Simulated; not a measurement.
# TbCd: a failed or faulty run and its cure

System: TbCd (Pm-3m, 2 atoms in the cell).
Method of the first run: DFT, lda+u, plane waves, PAW.

The structure derives from an entry of the Crystallography Open Database. Text and figures count atoms from 1; the logs count them from 0 in places.

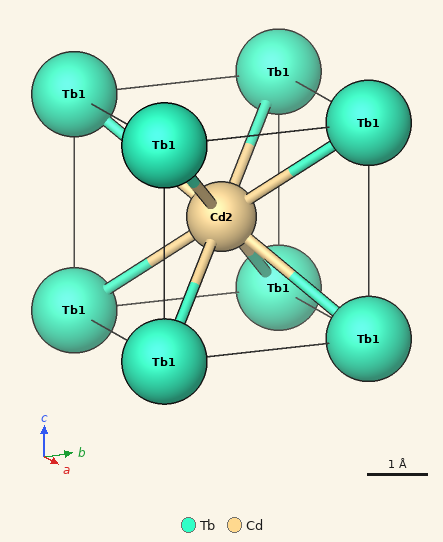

Figure 1. The structure as given in the input (ball-and-stick view of the cell of the calculation, seen slightly off an axis; atoms are numbered from 1 in the order of the input). An atom can appear more than once, as a periodic image.

## Input, the first run
```yaml
crystal:
  lattice:
    - [3.734, 0.0, 0.0]
    - [0.0, 3.734, 0.0]
    - [0.0, 0.0, 3.734]
  atoms:
    - { symbol: Tb, position: [0.0, 0.0, 0.0] }
    - { symbol: Cd, position: [0.5, 0.5, 0.5] }
hamiltonian:
  xc: lda+u
  pseudopotentials: { kind: paw }
kpoints:
  mp_grid: { grid: [7, 7, 7] }
scf:
  occupations: { method: fermi_dirac, width: 0.05 }
  max_iter: 50
output:
  forces: true
  stress: true
  eigenvalues: true
```

Launched with:
```bash
dft run input.yaml --threads 2 --pin off --max-ram 5632MiB --backend cpu --events-out ev --progress --plain --runs-dir out
```

Hardware: 2 threads of Arm Neoverse V2, 24 GiB of memory available, shared host.

## Output (the first run)
```
Error: YAML parse error: error: line 10 column 7: hamiltonian.xc: unknown variant `lda+u`, expected one of `lda`, `lda-pw`, `pw92`, `pbe`, `pbesol`, `rpbe`, `revpbe`, `blyp`, `pbe0`, `revpbe0`, `b3lyp`, `b3lyp5`, `hse06`, `wpbeh`, `hiss`, `lc_wpbe`, `cam_b3lyp`, `hf`, `r2scan`, `r2scanh`, `r2scan0`, `r2scan50`
  --> <input>:10:7
   |
 8 |     - { symbol: Cd, position: [0.5, 0.5, 0.5] }
 9 | hamiltonian:
10 |   xc: lda+u
   |       ^ hamiltonian.xc: unknown variant `lda+u`, expected one of `lda`, `lda-pw`, `pw92`, `pbe`, `pbesol`, `rpbe`, `revpbe`, `blyp`, `pbe0`, `revpbe0`, `b3lyp`, `b3lyp5`, `hse06`, `wpbeh`, `hiss`, `lc_wpbe`, `cam_b3lyp`, `hf`, `r2scan`, `r2scanh`, `r2scan0`, `r2scan50`
11 |   pseudopotentials: { kind: paw }
12 | kpoints:
   |
```

> Diagnose this run and give a change of the input that cures it.

The input was spoiled on purpose: an unknown functional (`hamiltonian.xc`). The program refused the input: “YAML parse error: error: line 10 column 7: hamiltonian.xc: unknown variant `lda+u`, expected one of `lda`, `lda-pw`, `pw92`, `pbe`, `pbesol`, `rpbe`, `revpbe`, `blyp`, `pbe0`, `revpbe0`, `b3lyp`, `b3lyp5`, `hse06`, `wpbeh`, `hiss`, `lc_wpbe`, `cam_b3lyp`, `hf`, `r2scan`, `r2scanh`, `r2scan0`, `r2scan50` --> …”

A run of the same system that converges differs from this input as follows (lines with − go, lines with + come):
```diff
-  xc: lda+u
+  xc: pbe
-  max_iter: 50
```

## Output, shortened to warnings, some set-up lines, iterations and results (the second run)
```
Basis set: ecut = 420 eV, 1021 PW (Γ), exchange–correlation on 50×50×50 points (8 copies of the dense FFT grid, shifted against one another)
Symmetry: 48 space group operations
k-points: 20 of 343
Initial density: superposition of atomic densities (neutral atoms: chi_scale 0, normalization atom), corrected by the library's trained network
[...]
SCF iter   1: F=—  HF=-18193.551611 eV  |F-HF|=—  |Δ(HF+E_count)|=         —  Δρ=1.25e-2  dr2=6.43e-2  ethr=1.77e-3  ⟨swp⟩=5.5  Hψ=1937  notcnv=0
SCF iter   2: F=—  HF=-18193.554325 eV  |F-HF|=—  |Δ(HF+E_count)|=   2.71e-3  Δρ=6.45e-3  dr2=1.24e-2  ethr=1.65e-4  ⟨swp⟩=1.2  Hψ=684  notcnv=0
SCF iter   3: F=—  HF=-18193.566333 eV  |F-HF|=—  |Δ(HF+E_count)|=   1.20e-2  Δρ=4.85e-3  dr2=1.76e-3  ethr=3.19e-5  ⟨swp⟩=1.0  Hψ=520  notcnv=0
SCF iter   4: F=—  HF=-18193.574236 eV  |F-HF|=—  |Δ(HF+E_count)|=   7.90e-3  Δρ=4.53e-3  dr2=2.07e-3  ethr=4.51e-6  ⟨swp⟩=2.0  Hψ=549  notcnv=0
SCF iter   5: F=—  HF=-18193.577618 eV  |F-HF|=—  |Δ(HF+E_count)|=   3.38e-3  Δρ=2.35e-3  dr2=6.49e-4  ethr=4.51e-6  ⟨swp⟩=1.9  Hψ=556  notcnv=0
SCF iter   6: F=—  HF=-18193.581985 eV  |F-HF|=—  |Δ(HF+E_count)|=   4.37e-3  Δρ=1.46e-3  dr2=3.85e-4  ethr=1.66e-6  ⟨swp⟩=2.0  Hψ=775  notcnv=0
SCF iter   7: F=—  HF=-18193.581834 eV  |F-HF|=—  |Δ(HF+E_count)|=   1.50e-4  Δρ=4.32e-4  dr2=3.23e-5  ethr=9.87e-7  ⟨swp⟩=1.0  Hψ=520  notcnv=0
SCF iter   8: F=—  HF=-18193.581848 eV  |F-HF|=—  |Δ(HF+E_count)|=   1.40e-5  Δρ=1.32e-4  dr2=3.20e-6  ethr=8.29e-8  ⟨swp⟩=1.0  Hψ=520  notcnv=0
SCF iter   9: F=—  HF=-18193.581850 eV  |F-HF|=—  |Δ(HF+E_count)|=   1.38e-6  Δρ=1.91e-5  dr2=1.45e-7  ethr=8.20e-9  ⟨swp⟩=1.0  Hψ=520  notcnv=0
SCF iter  10: F=—  HF=-18193.581850 eV  |F-HF|=—  |Δ(HF+E_count)|=   3.22e-8  Δρ=1.78e-5  dr2=4.14e-8  ethr=2.56e-10  ⟨swp⟩=5.6  Hψ=1977  notcnv=0
SCF iter  11: F=-18193.581850 eV  HF=-18193.581850 eV  |F-HF|=3.97e-9  |Δ(HF+E_count)|=   8.28e-8  Δρ=2.88e-6  dr2=3.85e-9  ethr=1.06e-10  ⟨swp⟩=3.4  Hψ=1373  notcnv=0
SCF 1 converged in 11 iterations: F = -18193.581850 eV  dr2 = 3.85e-9
SCF converged after 11 iterations
Free energy (F): -18193.581850 eV
Harris-Foulkes:  -18193.581850 eV  (|F-HF|=3.97e-9)
Internal energy: -18193.311338 eV  (E = F + TS)
E sigma→0 (E₀):  -18193.446594 eV
Entropy (-TS):   -0.270512 eV (-135.256 meV/atom)
Fermi energy:    13.474180 eV
--- Per-component energies (eV) ---
  E_band       = -370.400936
  E_kinetic    = 853.540210
  E_local      = -5831.917340  (includes V_loc(G=0)·N_el)
  E_nonlocal   = 721.120124
  E_hartree    = 2573.171556
  E_xc         = -363.383776
  E_vxc        = -423.482121  (∫ρ·V_xc dr)
  E_paw        = -10807.378488  (= ΣΔE_a)
  E_vpaw       = -836.008240  (= ΣTr[D̂ρ^β])
  E_aug_tail   = 0.000009  (compensation charges beyond the density's cutoff)
  E_ewald      = -5338.463632
  E_smearing   = -0.270512  (= −TS)
  E_closure    = 0.000000  (closes the sum)
  Σ components = -18193.581850   (vs F -18193.581850, Δ=0.00e0)
--- Forces (eV/Å), atoms counted from 1 ---
  atom   1  Tb    -0.00000000     0.00000000    -0.00000000
  atom   2  Cd    -0.00000000     0.00000000     0.00000000
  max |Σ_I F_I| component: 2.56e-29 eV/Å
--- Stress (GPa, compression-positive) ---
        2.434089       0.000000       0.000000
        0.000000       2.434089       0.000000
        0.000000       0.000000       2.434089
  P = ⅓ Tr σ = 2.4341 GPa (24.341 kbar)
```

## The two runs side by side

```tsv
quantity	the first run	the second run
outcome	refused	converged
free energy per atom (eV)	–	−9096.7909
gap on the mesh (eV)	–	0.00
pressure (GPa)	–	2.43
volume per atom (Å³)	–	26.03
largest force (eV/Å)	–	0.000
SCF iterations	–	11
irreducible k-points	–	20
plane waves at Γ	–	1021
```

Notes on the second run: The f shell of Tb is treated without spin polarisation, U or localised f states, so volume, moduli and energies can differ much from those of the real material.
